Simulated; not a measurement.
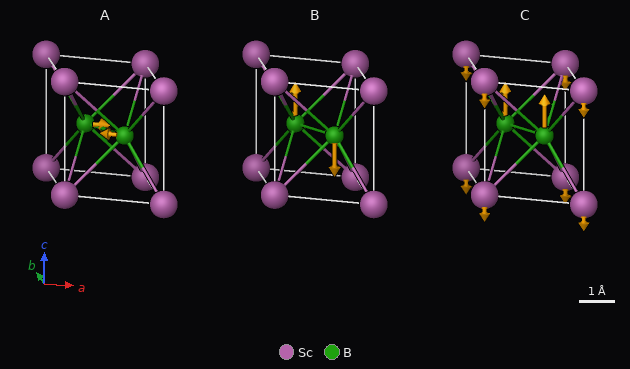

Modes of solid ScB2 relaxed at 3 GPa, space group P6/mmm (No. 191), at the zone centre (one member of each degenerate set). Displacements are drawn as orange arrows; their common scale and sign are arbitrary. Style: ball-and-stick. Shown: the cell of the calculation, slightly off an axis.

All numbers below come from DFT LDA, scalar-relativistic, plane waves, PAW.

The frequencies depend somewhat on the k-mesh and the smearing.

Give the symmetry species and the selection rules of each.

A is E₂g, Raman-active by symmetry (807 cm⁻¹). B is B₁g, silent by symmetry (neither infrared- nor Raman-active) (635 cm⁻¹). C is A₂u, infrared-active by symmetry (455 cm⁻¹). The crystal has a centre of inversion, so no mode is both. In a metal the free carriers screen the infrared response.

Cost: the LDA phonon run behind this took 93 s of wall time on one thread of Arm Neoverse V1, with a peak memory of 1 GiB. The host was shared, and the program was a development build.
